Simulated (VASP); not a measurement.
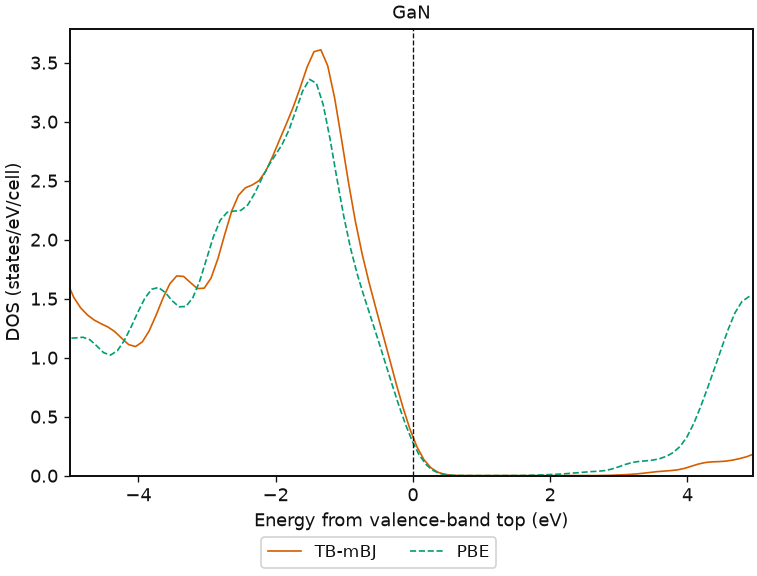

Total densities of states of wurtzite GaN, space group P6_3mc (No. 186), 4 atoms in the cell (a = 3.180 Å, c = 5.183 Å (hexagonal axes)), by two methods on the same cell. The DOS curves are built from the levels of the k mesh with Gaussians 0.55 eV wide, which also blur the band edges; ripples of that width can come from the mesh. Each is counted from its own valence-band top.

Q: How do the methods compare?

A: TB-mBJ gives a gap of 3.13 eV and PBE gives a gap of 1.95 eV. In the window shown, the tallest filled peak lies at −1.3 eV in TB-mBJ and −1.5 eV in PBE.

Settings. TB-mBJ: VASP PAW PBE potentials, release 64 (Ga_d, N), no spin polarisation, no spin-orbit coupling, 12×12×5 k mesh, 520 eV cutoff, Gaussian smearing of 0.03 eV (VASP). PBE: VASP PAW PBE potentials, release 64 (Ga_d, N), no spin polarisation, no spin-orbit coupling, 12×12×5 k mesh, 520 eV cutoff, Gaussian smearing of 0.03 eV (VASP).

Gaps are the smallest over all k points computed. The cell was derived from a database entry in an earlier step, so it needn't be the measured one. LDA, GGA and most meta-GGA functionals understate gaps. TB-mBJ: the PAW data sets were made with another functional. TB-mBJ: this is a model potential built to give gaps, with no total energy.

Wall times with 4 atoms in the input: PBE band structure, 55 s; TB-mBJ band structure, 2.3 min. They ran on 2 MPI ranks of Intel Xeon Platinum 8488C (Sapphire Rapids). Launch command: `mpirun -np 2 vasp_std > vasp.out`. This isn't a like-for-like benchmark. The hosts were shared, so the times are rough.
